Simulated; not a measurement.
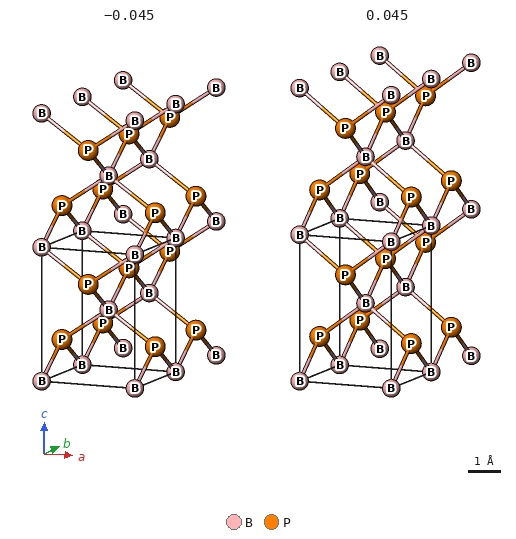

A crystal of BP (set up in F-43m), under uniaxial strain along c (a, b relaxed, atoms fixed by symmetry), with energies (extrapolated to zero smearing) counted from the relaxed crystal, which is the row at zero; the cubic crystal is set up in a tetragonal cell with a = a(cubic)/√2 and c = a(cubic). The picture shows the first and the last member. Style: ball-and-stick. Shown: the cell of the calculation, repeated 1 × 2 × 2 with one cell outlined, slightly off an axis.

Computed with an electronic-structure code: DFT PBEsol, scalar-relativistic, plane waves, PAW. (plane-wave cutoff 420 eV; k-point mesh 8 × 8 × 6; occupations gaussian; smearing width 0.02 eV; no spin polarisation; force threshold 0.008 eV/Å)

```tsv
strain	energy (meV/atom)	a (Å)	c (Å)	band gap (eV)
−0.045	22.91	3.228	4.317	0.24
−0.03	10.16	3.216	4.385	0.54
−0.015	?	?	?	?
0.0	0.00	3.196	4.520	1.11
0.015	2.60	3.188	4.588	0.99
0.03	10.29	3.180	4.656	0.88
0.045	23.00	3.173	4.724	0.77
```

Fill in the missing row.

A parabola through three neighbouring rows (−0.045, −0.03, 0.0) gives, with Lagrange weights, (−0.3333)(22.91) + (1.0000)(10.16) + (0.3333)(0.00) = 2.52 meV/atom. The calculation gives 2.52 meV/atom (a = 3.206 Å, c = 4.452 Å). The estimate is right to the digits shown. For the gap a parabola through the rows −0.045, −0.03, 0.0 gives 0.83 eV, and the calculation 0.83 eV (semilocal gaps, lower than measured ones as a rule). From the first member to the last: B–P 1.941 → 1.978 Å.

The whole series:

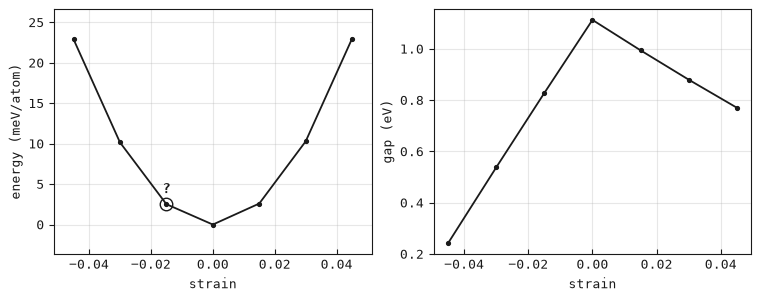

Wall-clock times with 4 atoms in the input, where recorded: PBEsol single point, 2.8 s on one thread of Arm Neoverse V2; PBEsol cell relaxation (6 runs), 31 to 61 s each on one thread of AMD EPYC (Zen 3). Launch command: `dft run input.yaml --threads 1 --pin off --max-ram 2560MiB --backend cpu --events-out ev --progress --plain --runs-dir out`. Each time covers all that its run computed. The hosts were shared with other jobs. The program was a development build.
